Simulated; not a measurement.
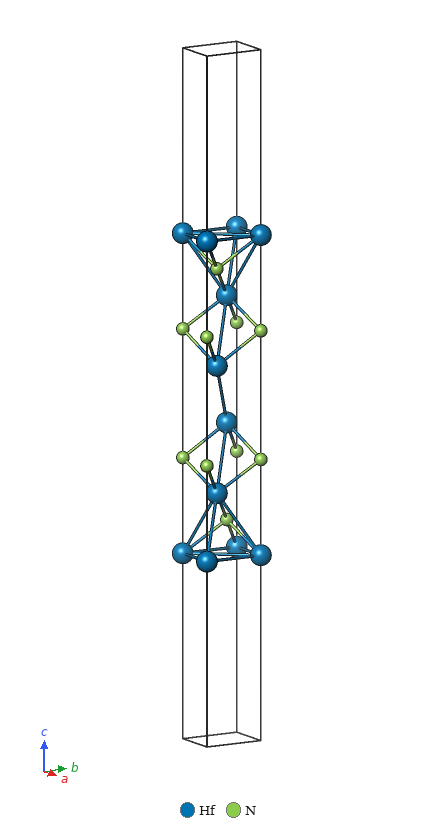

Crystal structure, ball-and-stick style, seen slightly off an axis. The simulation cell is drawn as a box.

It has the composition Hf3N2. With Z = 2, the cell contains 6 Hf, 4 N. Numbers of contacts at bonding distance: Hf 12 to 18 (mean 15.0) and N 6.

It goes back to a structure listed in the Materials Project, from which, or from its relaxed cell, a slab was cut. The atoms were relaxed in a fixed cell with the program, DFT PBE, scalar-relativistic, plane waves, PAW.

Run time: a run of the PBE relaxation behind this needed 3.3 min of wall time on 2 threads of Arm Neoverse V1. Shared host; development build.
